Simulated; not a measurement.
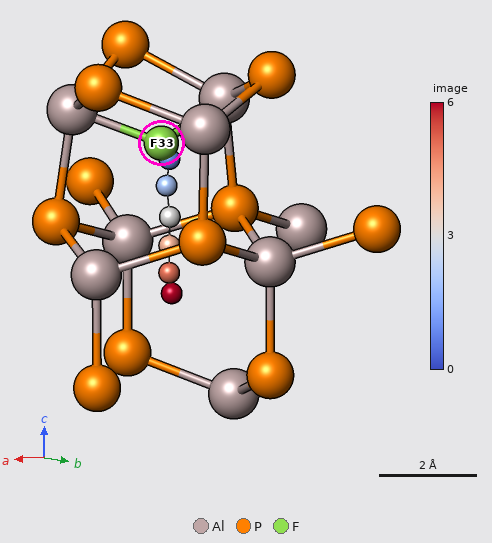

A nudged-elastic-band calculation for a defect cell of composition Al16P16F (cell charge −1) (33 atoms in the cell). Images are numbered from 0 (start) to 6 (end). The start is drawn whole; smaller spheres mark the moving atoms (F) in the later images, joined by lines and coloured by the number of the image. The picture is a ball-and-stick view of the atoms within 4.6 Å of the middle of the path, seen from a free direction. The moving atom is ringed, with any periodic copies. Bonds to atoms that aren't drawn are left out.

Level of theory: DFT PBEsol, scalar-relativistic, plane waves, PAW. Run with plane-wave cutoff 420 eV; k-point mesh 2 × 2 × 2; Gaussian smearing 0.02 eV; 5 movable images; climbing image.

What moves, how far, and at what cost in energy?

Answer. The F atom travels furthest, 3.18 Å from end to end, along −c, on a path that bends up to 0.15 Å away from the straight line. At the highest image its nearest neighbour (Al) is 1.98 Å away, against 1.97 Å at the start, and the surrounding atoms stand up to 0.27 Å off the mean of their end positions. The two ends have the same energy, and the highest point, image 3, lies 1.60 eV above the start. The band is converged.

Limits of the set-up: the periodic images lie only 7.7 Å apart, so the values are limited by the cell's size; the cell is charged, on a uniform background, and energies carry no finite-size correction.

The run took 4.7 min on 4 threads of Intel(R) Xeon(R) Platinum 8488C (Sapphire Rapids), on a shared host, peak memory 3.1 GiB.
